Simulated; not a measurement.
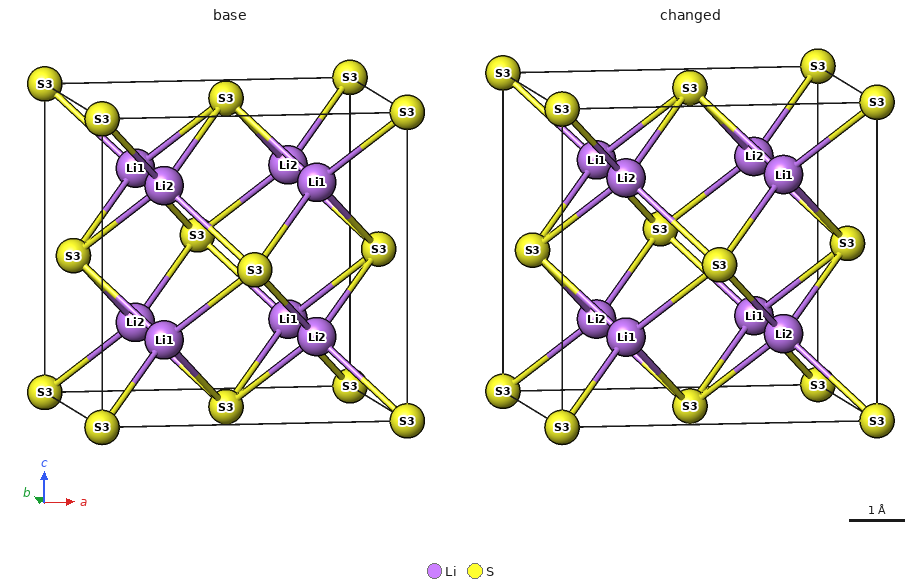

Left: a symmetric starting cell of Li2S. Right: the same structure after one change, at the same scale. Style: ball-and-stick. Shown: the conventional cell (4 times the calculation's cell), slightly off an axis. Lengths and directions refer to the drawn axes.

The calculation used DFT PBE, scalar-relativistic, plane waves, PAW. Set-up: plane-wave cutoff 420 eV; k-point mesh 8 × 8 × 8; occupations gaussian; smearing width 0.02 eV; no spin polarisation.

### What was changed?

All lengths are scaled by +3.2 % (volume +9.9 %), the atoms keeping their fractional coordinates. No relaxation follows. The starting cell wasn't computed here and needn't be at equilibrium, so the pressure needn't be due to the change alone.

### What does the change do?

The pressure is −3.2 GPa (not all of it need come from the change, since the unchanged cell can be under pressure at this level too). All forces vanish by symmetry. Some distances before and after: Li–S 2.472 → 2.550 Å. The space group stays Fm-3m (No. 225).

Run time: the PBE single point behind this (3 atoms in its input) took 3.1 s of wall time on one thread (processor not recorded). Launch command: `dft run input.yaml --threads 1 --pin off --max-ram 1331MiB --backend cpu --events-out ev --progress --plain --runs-dir out`. The program was a development build.
